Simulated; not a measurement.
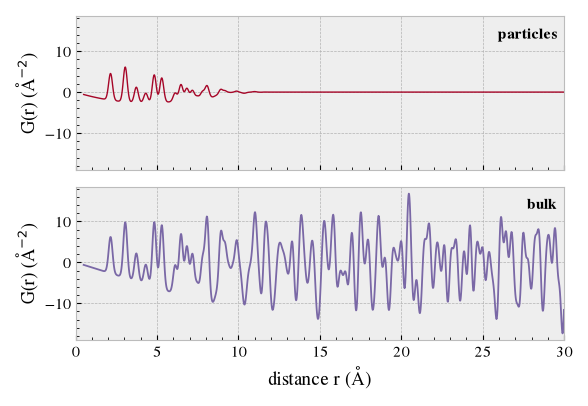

The curve is a calculated X-ray PDF: distances of the static structure, each pair weighted by the product of the atomic numbers (X-ray weights at Q = 0), broadened by Gaussians with σ = 0.12 Å, for spherical particles of MgO with the bulk structure: the bulk G(r) is multiplied by the envelope of a sphere of diameter D, 1 − 3r/2D + r³/2D³, with no surface relaxation. The number density is 0.099 atoms per Å³. Structure used: the input geometry of an electronic-structure calculation (not necessarily at equilibrium).

Question: How large are the particles?

Answer: About 12 Å (1.2 nm): the signal is half of the bulk amplitude at r ≈ 4.2 Å and vanishes at r = D, fading from view somewhat earlier.

Question: Roughly how many atoms does one particle hold?

Answer: About 90 (number density 0.099 Å⁻³ times πD³/6).

The calculation behind this (2 atoms in its input) needed 3.3 s (wall time) on 2 threads of Intel Xeon at 2.5 GHz (Skylake/Cascade Lake), with a peak memory of 0.28 GiB. The host was shared, and the program was a development build.
